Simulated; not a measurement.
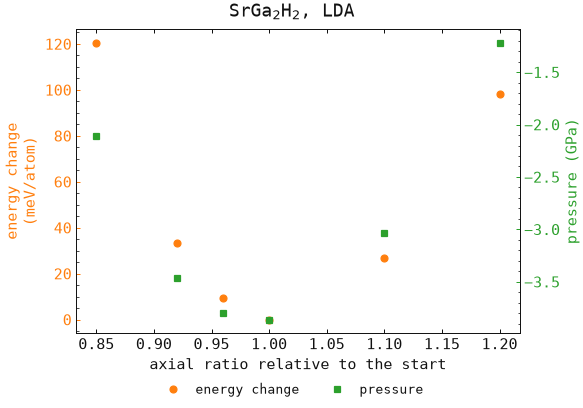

Method: deformation of a crystal at fixed volume, lengths along the axis scaled against those across it, fractional coordinates fixed, by plane-wave density functional theory with PAW datasets, free energies less that of the undisturbed cell, pressure positive in compression; scalar-relativistic. Level: LDA, no spin polarisation.

wave cutoff 420 eV; k mesh 15×15×12; occupations Gaussian; smearing width 0.15 eV; k shift (0, 0, 0) (mesh steps); start as given; path axial; axis direction (0, 0, 1) (Cartesian unit vector).

The given structure:
```yaml
crystal:
  lattice:
    - [4.39320, 0.00000, 0.00000]
    - [-2.19660, 3.80462, 0.00000]
    - [0.00000, 0.00000, 4.69900]
  atoms:
    - { symbol: Sr, position: [0.00000, 0.00000, 0.00000] }
    - { symbol: Ga, position: [0.33333, 0.66667, 0.46560] }
    - { symbol: Ga, position: [0.66667, 0.33333, 0.53440] }
    - { symbol: H, position: [0.33333, 0.66667, 0.10670] }
    - { symbol: H, position: [0.66667, 0.33333, 0.89330] }
```

Caption: Energy change and pressure against relative axial ratio for SrGa₂H₂, space group P-3m1 (No. 164).

The energy change is 120 meV/atom at relative axial ratio 0.85 and 98 meV/atom at 1.20; the lowest computed point is at relative axial ratio 1.00 (0 meV/atom), and no other minimum shows among the points. The pressure goes from −2.112 GPa at relative axial ratio 0.85 to −1.220 GPa at 1.20, not monotonically, with a low of −3.861 GPa at 1.00.

Limits of the calculation: reference crystal is not relaxed; the atomic fractions, and in a volume scan the shape, are frozen while scaling, which makes layered, chain and framework solids too stiff.

Run times: 6 of the runs behind this (LDA single point; inputs of 5 atoms) took 15 to 19 s of wall time each (median 16 s), on one thread (processor not recorded). Launch command: `dft run input.yaml --threads 1 --pin off --max-ram 1228MiB --backend cpu --events-out ev --progress --plain --runs-dir out`. The program was a development build.
